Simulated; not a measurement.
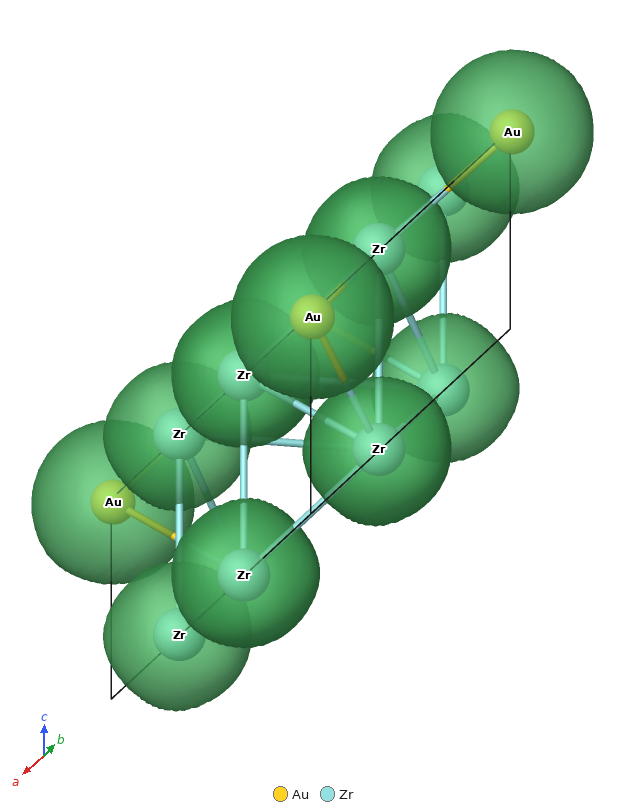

Figure. Zr2Au. Isosurface of the valence charge density (pseudo) at 0.3 e/Å³ (green), seen along [110]. Sticks mark near contacts.

Space group P1; changed on purpose from its base cell (atoms moved at random by about 0.05 A); not relaxed (largest force 0.4 eV/Å); computed pressure about 5 GPa in this cell.

Level of theory: Kohn-Sham DFT of a periodic cell, PBE, built-in PAW.

### How is the density connected at this value?

At this value the density breaks into separate islands; it holds about 80 % of the electrons treated as valence (semicore included). It bridges none of the near contacts. It is pinched off along the shortest Zr–Au (2.92 Å), Zr–Zr (3.06 Å), Au–Au (3.27 Å) and Zr–Au (3.00 Å) contacts. On the grid the lowest density along these lines, outside the cores, is 0.25 e/Å³ (Zr–Au, 2.92 Å), 0.2 e/Å³ (Zr–Zr, 3.06 Å), 0.19 e/Å³ (Au–Au, 3.27 Å) and 0.22 e/Å³ (Zr–Au, 3.00 Å).

### Does the calculation make it a metal, or give it a gap?

It has no gap at the Fermi level in this calculation.

Run time: the PBE single point behind this (3 atoms in its input) needed 82 s (wall time) on 2 threads of Arm Neoverse V1, with a peak memory of 1.1 GiB. The host was shared, so the time is rough. The program was a development build.
